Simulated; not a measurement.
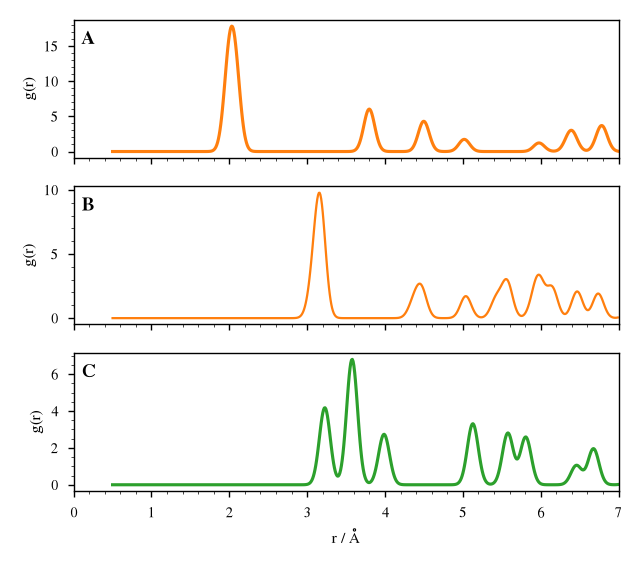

Calculated partial radial distribution functions of TiClO, each distance broadened by a Gaussian of σ = 0.07 Å. Basis of the simulation: the geometry relaxed with the program, DFT PBE+D3(BJ), scalar-relativistic, plane waves, PAW.

```yaml
crystal:
  lattice:
    - [3.23238, 0.00000, 0.00000]
    - [0.00000, 3.98929, 0.00000]
    - [0.00000, 0.00000, 7.45404]
  atoms:
    - { symbol: Ti, position: [0.50000, 0.00000, 0.09295] }
    - { symbol: Ti, position: [0.00000, 0.50000, 0.90705] }
    - { symbol: Cl, position: [0.50000, 0.50000, 0.66780] }
    - { symbol: Cl, position: [0.00000, 0.00000, 0.33220] }
    - { symbol: O, position: [0.00000, 0.00000, 0.91835] }
    - { symbol: O, position: [0.50000, 0.50000, 0.08165] }
```

### Assign each lettered curve to its atom pair.

panel A is Ti–O (first distance 2.00 Å); panel B is Cl–O (first distance 3.08 Å); panel C is Cl–Cl (first distance 3.23 Å).

### Tabulate the first and second shells, merging distances less than 0.12 Å apart and averaging over sites.

```json
{"pair": "Ti–O", "first shell (Å)": "2.00–2.08", "neighbours in it": "4 O per Ti", "second shell (Å)": "3.80", "neighbours in the second": "4"}
{"pair": "Cl–O", "first shell (Å)": "3.08–3.17", "neighbours in it": "5 O per Cl", "second shell (Å)": "4.37–4.47", "neighbours in the second": "3"}
{"pair": "Cl–Cl", "first shell (Å)": "3.23", "neighbours in it": "2 Cl per Cl", "second shell (Å)": "3.58", "neighbours in the second": "4"}
```

The PBE+D3(BJ) cell relaxation behind this (6 atoms in its input) took 65 s of wall time on one thread of Arm Neoverse V1, with a peak memory of 0.62 GiB. Command: `dft run input.yaml --threads 1 --pin off --max-ram 2560MiB --backend cpu --events-out ev --progress --plain --runs-dir out`. The host was shared, and the program was a development build.
